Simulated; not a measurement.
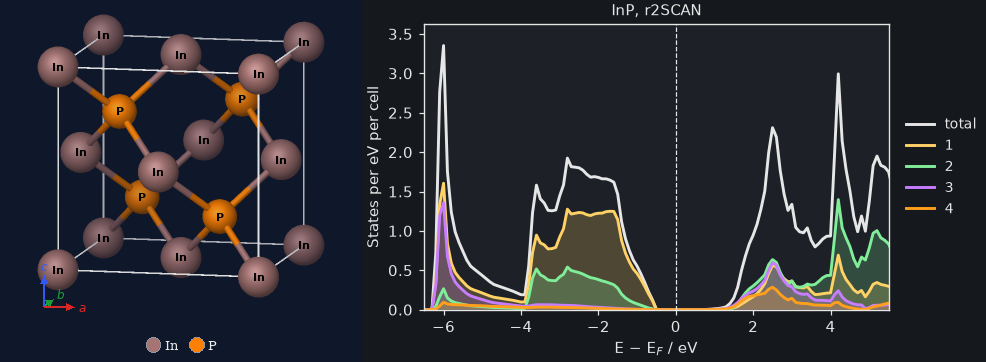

Density of states, beside the structure. Energies are counted from the Fermi level. The partial curves are projected on Löwdin-orthogonalised atomic shells.

Calculation on InP, space group F-43m (No. 216), 2 atoms in the cell; a = 4.18 Å, b = 4.18 Å, c = 4.18 Å, α = 60.00°, β = 60.00°, γ = 60.00°.

DFT r2SCAN, scalar-relativistic, plane waves, PAW, no spin polarisation, 8×8×8 k mesh, 500 eV cutoff, Gaussian smearing of 0.02 eV.

Question: The numbered curves are projections. Which is which? The candidates: In 5p, In 5s, P 3p, P 3s.

Answer: 1 is P 3p; 2 is In 5p; 3 is In 5s; 4 is P 3s.

Question: Is there a gap at the Fermi level, and how wide?

Answer: There is a gap; over the k points computed it is 1.03 eV.

Time and hardware: a run of the r2SCAN single point behind this (2 atoms in its input) took 33 s of wall time on one thread of Arm Neoverse V2. The host was shared, so the time is rough. The program was a development build.
